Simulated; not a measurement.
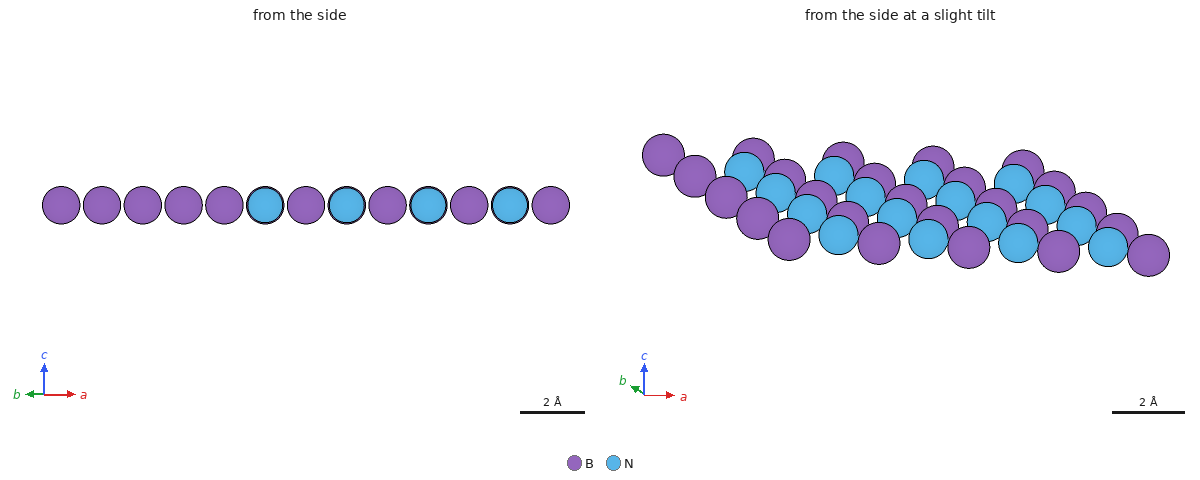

A spheres-only picture of a periodic sheet, seen from the side and from the side at a slight tilt. The surface normal points up in side views; the vacuum is left out. 4×4 cells are drawn in the plane, with atoms at the edges repeated.

The cell holds 1 B, 1 N.

### Which species face the vacuum on either side?

The top face ends in B and N, the bottom face in B and N. The two faces are alike.

### Estimate the thickness.

About 0.0 Å from the lowest to the highest atom.

The model was built from a structure based on an entry of the Crystallography Open Database, from which a slab or single sheet was cut. The cell was then strained or its atoms displaced on purpose. The atoms were relaxed in a fixed cell with DFT PBE+D3(BJ), scalar-relativistic, plane waves, PAW.

Run time: the PBE+D3(BJ) relaxation behind this (2 atoms in its input) took 24 s of wall time on one thread (processor not recorded). The program was a development build.
